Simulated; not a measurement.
# LiNbO3: what the fields show

Input

```
crystal:
  lattice:
    - [2.5964470177, 1.4990593846, 4.6976464739]
    - [-2.5964470177, 1.4990593846, 4.6976464739]
    - [0.0, -2.9981187692, 4.6976464739]
  atoms:
    - { symbol: Li, position: [0.6430132599, 0.6430132599, 0.6430132599] }
    - { symbol: Li, position: [0.3569867401, 0.3569867401, 0.3569867401] }
    - { symbol: Nb, position: [0.8565135605, 0.8565135605, 0.8565135605] }
    - { symbol: Nb, position: [0.1434864395, 0.1434864395, 0.1434864395] }
    - { symbol: O, position: [0.0446648998, 0.4385672718, 0.7819143328] }
    - { symbol: O, position: [0.7819143328, 0.0446648998, 0.4385672718] }
    - { symbol: O, position: [0.4385672718, 0.7819143328, 0.0446648998] }
    - { symbol: O, position: [0.9553351002, 0.5614327282, 0.2180856672] }
    - { symbol: O, position: [0.2180856672, 0.9553351002, 0.5614327282] }
    - { symbol: O, position: [0.5614327282, 0.2180856672, 0.9553351002] }
kpoints:
  mp_grid: { grid: [6, 6, 6] }
  band_path:
    path:
      - [0.0, 0.0, 0.0]
      - [-0.5, -0.5, -0.5]
      - [-0.5, -0.2345535319, -0.7654464681]
      - [-0.2345535319, 0.2345535319, -0.5]
      - [0.0, 0.0, -0.5]
      - [0.0, 0.367276766, -0.367276766]
      - [-0.367276766, 0.0, -0.632723234]
      - [-0.5, 0.0, -0.5]
    npoints: 1
hamiltonian:
  xc: r2scan
  dispersion: rvv10
scf:
  occupations: { method: fermi_dirac, width: 0.03 }
  n_extra_bands: 6
output:
  forces: true
  stress: true
  eigenvalues: true
  write_density: true
  write_potential: true
  elf: true
  volumetric_format: npy
```

Run with:

```sh
dft run input.yaml --threads 4 --pin off --max-ram 4608MiB --backend cpu --events-out ev --progress --plain --runs-dir out
```

Below, planes, directions and counts refer to the conventional cell (a = 5.19 Å, b = 5.19 Å, c = 14.09 Å, α = 90.00°, β = 90.00°, γ = 120.00°).

Space group R-3; a cell that goes back to a database of computed crystals (as listed there, or changed since), not necessarily the ambient phase; started from the database structure prototype, which need not be the ambient phase.

Method: DFT, r2SCAN+rVV10, plane waves, PAW.

The density is the valence pseudo-density of a PAW calculation; it isn't the true density close to the nuclei.

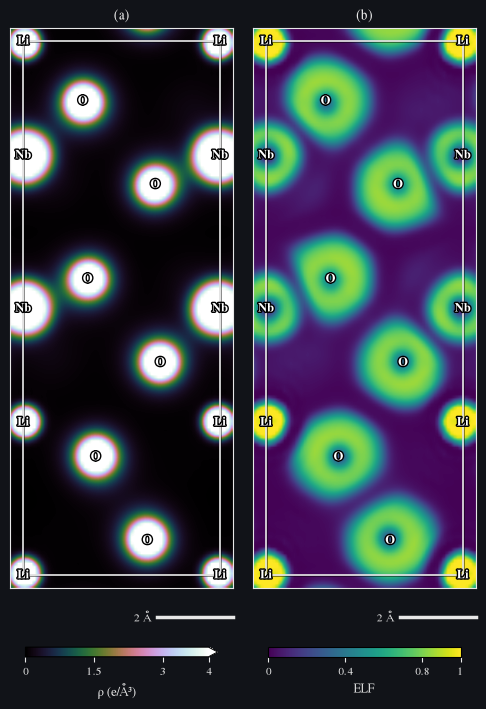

Figure 1. (a) valence electron density; (b) electron localisation function on the (100) plane of the conventional cell.

> Read the bonding off the picture.

- The plane passes through Li, Nb and O nuclei.
- Nb–O (1.88 Å): ρ is about 1.2 e/Å³ halfway; the ELF peaks at about 0.80 in the valence shell of O, 0.6 Å from its nucleus, and drops to about 0.30 between the two atoms; no shared electron pair shows on this line.
- Li–O (2.12 Å): ρ at the midpoint is about 0.24 e/Å³; the ELF peaks at about 0.85 in the valence shell of O, 0.6 Å from its nucleus, and falls to about 0 next to Li; a closed-shell, largely ionic contact.
- Nb–O (2.13 Å): ρ is about 0.63 e/Å³ halfway; the ELF peaks at about 0.80 in the valence shell of O, 0.6 Å from its nucleus, and drops to about 0.20 between the two atoms: no shared electron pair shows on this line.
- Li–O (2.23 Å): ρ at the midpoint is about 0.18 e/Å³; the ELF peaks at about 0.85 in the valence shell of O, 0.6 Å from its nucleus, and falls to about 0 next to Li: a largely ionic contact.
- Between the atoms the lowest density in this plane is 0.01 e/Å³.
- The features right at Li and Nb lie inside the PAW spheres, where the map follows smoothed inner orbitals and isn't to be read closely.

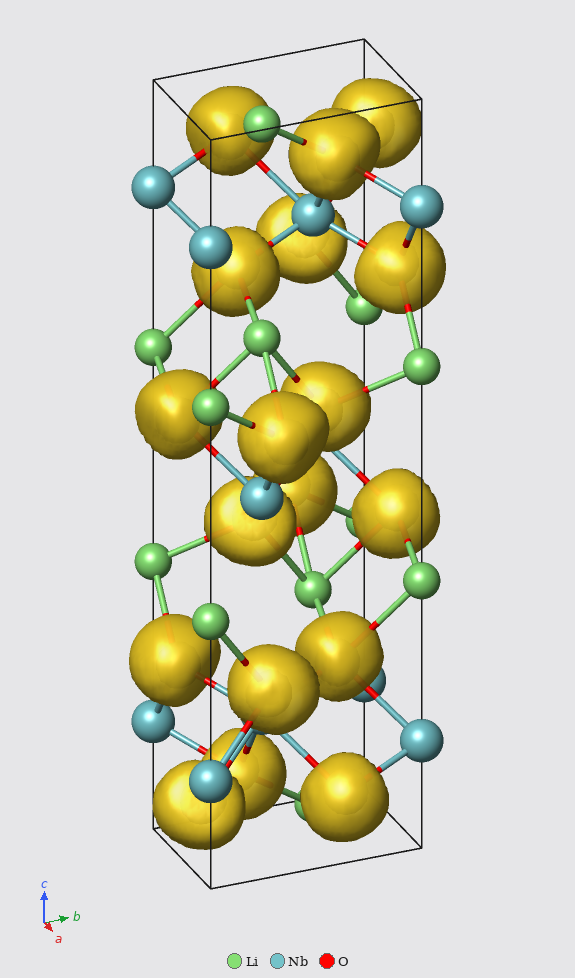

Figure 2. Isosurface of the electron localisation function at 0.75 (yellow), seen slightly off an axis. Core shells and regions of very low density are left out. Sticks mark near contacts.

> Identify the bonds, lone pairs and shells in this picture.

At this value the surface marks out 18 regions wrapped around O (the valence shell of each), counted in one cell of 30 atoms. Regions shared between cells count once.

> Does the calculation make it a metal, or give it a gap?

It is gapped, with a Kohn–Sham gap of 4.4 eV at the computed k-points (the band edges may lie off the mesh, which would make the gap smaller).

Run time: the r2SCAN+rVV10 single point behind this (10 atoms in its input) took 21 s on 4 threads of AMD EPYC 7571, with a peak memory of 1.1 GiB. The host was shared, so the time is rough. The program was a development build.
